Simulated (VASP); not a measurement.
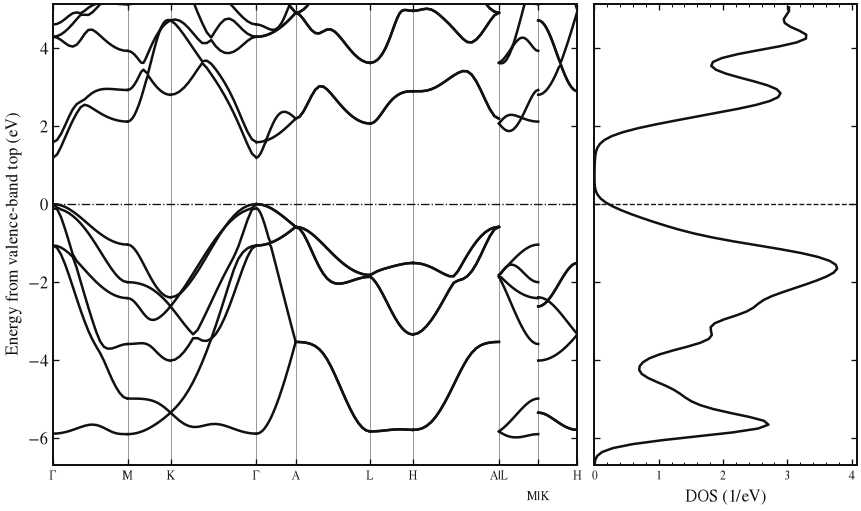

Band structure and density of states. Energies are counted from the top of the valence band. The DOS curve is built from the levels of the k mesh with Gaussians 0.55 eV wide, which also blur the band edges; ripples of that width can come from the mesh.

**Which Bravais lattice do the labels of the path belong to?**

A hexagonal (primitive) lattice: the path Γ–M–K–Γ–A–L–H–A|L–M|K–H runs through the special points of its Brillouin zone.

The material is wurtzite InP, space group P6_3mc (No. 186), 4 atoms in the cell; a = 4.149 Å, c = 6.810 Å (hexagonal axes).

VASP 6.6.1; r2SCAN, VASP PAW PBE potentials, release 64 (In_d, P), no spin polarisation, no spin-orbit coupling, 12×12×6 k mesh, 520 eV cutoff.

**Metal, semiconductor or insulator, and what is the gap?**

A semiconductor. The gap along this path is 1.19 eV and direct: both edges lie at Γ.

**How many bands meet at the valence-band top?**

Two bands meet at the valence-band top at Γ: it is doubly degenerate (spin aside). The next level lies only 0.11 eV lower.

**What are the direct gaps at M, L and K?**

The direct gaps are 3.15 eV at M, 3.88 eV at L and 5.19 eV at K.

The PAW data sets were made with another functional. Spin-orbit coupling is left out, which matters for In. LDA, GGA and most meta-GGA functionals understate gaps. The usual form of InP is zincblende. The cell was derived from a database entry in an earlier step, so it needn't be the measured one.

Timing: the r2SCAN band structure behind this (4 atoms in its input) needed 39 min of wall time on one MPI rank of AMD EPYC 9R45 (Zen 5). Launch command: `mpirun -np 1 vasp_std > vasp.out`. The host was shared, so the time is rough.
